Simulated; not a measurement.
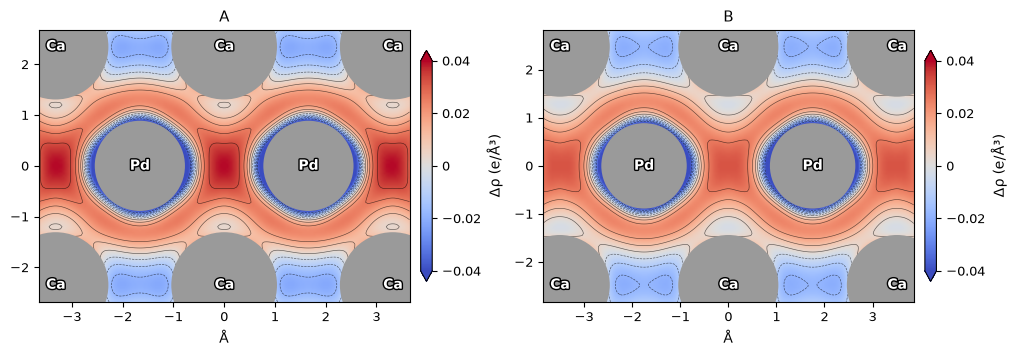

CaPd: deformation density on the (011) plane of the conventional cell at two volumes, with the same fractional coordinates and one colour scale. Grey discs cover the cores.

Space group Pm-3m. The cell comes from a database of computed structures, not from a measurement.

Method: DFT PBE, scalar-relativistic, plane waves, PAW.

How do the two volumes compare, and how does the bonding charge respond?

Answer. B is the larger cell: A has 85 % of the volume of B. From B to A, Ca–Pd goes from 3.04 to 2.88 Å, and Δρ at its midpoint from +0.019 to +0.02 e/Å³. The pressure is 2 GPa in B and 16 GPa in A. The rearranged charge is 0.23 e an atom in B and 0.23 e in A.

Run times: of two timed runs behind this (inputs of 2 atoms), the shorter took 13 s of wall time and the longer 15 s, on one thread of Arm Neoverse N1. The hosts were shared, so the times are rough. The program was a development build.
